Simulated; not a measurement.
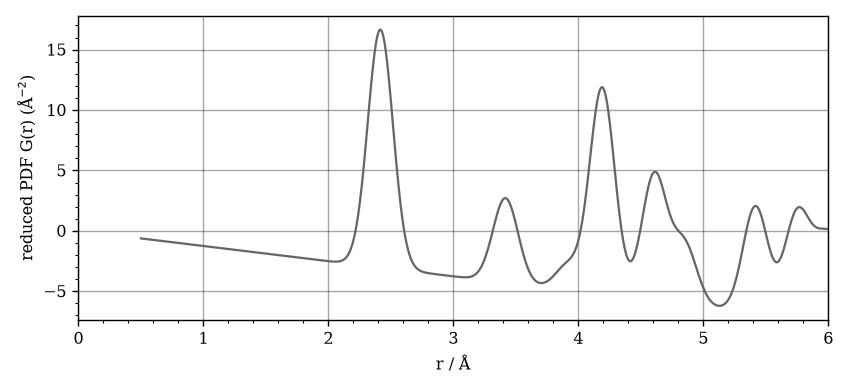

The curve is a calculated neutron PDF: distances of the static structure, each pair weighted by the product of the tabulated coherent neutron scattering lengths (natural isotope mix where the element has one), broadened by Gaussians with σ = 0.10 Å. There is no Q-range truncation.

Candidate polymorphs:

A. 
```cif
data_structure
_symmetry_space_group_name_H-M 'P 1'
_symmetry_Int_Tables_number 1
_cell_length_a 2.7823
_cell_length_b 2.7823
_cell_length_c 2.7823
_cell_angle_alpha 90.000
_cell_angle_beta 90.000
_cell_angle_gamma 90.000
_cell_volume 21.54
loop_
_atom_site_label
_atom_site_type_symbol
_atom_site_fract_x
_atom_site_fract_y
_atom_site_fract_z
_atom_site_occupancy
Co1 Co 0.00000 0.00000 0.00000 1
Co2 Co 0.50000 0.50000 0.50000 1
```

B. 
```
CELL_PARAMETERS angstrom
2.42738 0.00000 0.00000
-1.21369 2.10217 0.00000
0.00000 0.00000 3.92305
ATOMIC_POSITIONS crystal
Co 0.33333 0.66667 0.25000
Co 0.66667 0.33333 0.75000
```

Origins: A, the end point of a relaxation with the program, DFT, revPBE, plane waves (420 eV) with PAW, scalar-relativistic; the starting structure was generated, so it need not be a known form of this composition; B, coordinates from a relaxation with DFT, LDA (PW92), plane waves (420 eV) with PAW, scalar-relativistic.

From which structure was the curve computed?

Candidate B, Co, P6_3/mmc (first clear peaks at 2.42 Å (Co–Co) and 3.42 Å (Co–Co)). A would give first clear peaks at 2.41 Å (Co–Co) and 2.78 Å (Co–Co).

Run times: of two timed runs behind this, the shorter took 3.2 s of wall time and the longer 58 s, on 2 to 4 threads of Arm Neoverse V2 (where recorded). Of these: revPBE relaxation, 3.2 s on 2 threads. Some hosts were shared, and the program was a development build.
